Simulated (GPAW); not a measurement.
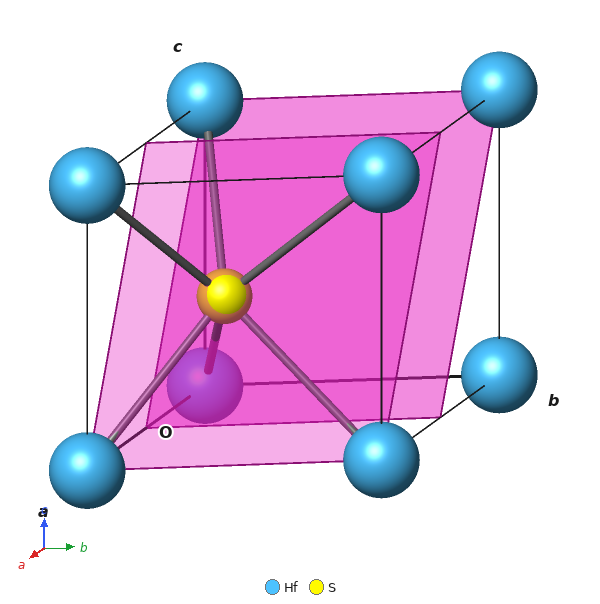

Every member of one family of equally spaced planes, hx + ky + lz = a whole number, that cuts the unit cell is shaded (one member passes through the origin O, touching the cell only at an edge or corner). Crystal: HfS, a cell listed in the Materials Project, as set up for an electronic-structure calculation. Symmetry computed with spglib at a tolerance of 0.002 Å; standard conventional cell.

a = 3.385 Å, b = 3.385 Å, c = 3.429 Å, α = 90.00°, β = 90.00°, γ = 120.00°.

Question: What are the Miller indices?

Answer: (2 0 1), in four indices (2 0 −2 1); the opposite sign names the same planes. The member next to the origin meets the axes a at 1/2, b never, c at 1.

Question: What is the spacing?

Answer: d = 1.348 Å.

Question: Which atoms of the cell lie in these planes (within 0.03 Å)?

Answer: The Hf atom.

Cost: the PBE single point behind this (2 atoms in its input) took 15 s (wall time) on one thread of Arm Neoverse V2. The host was shared with other jobs.
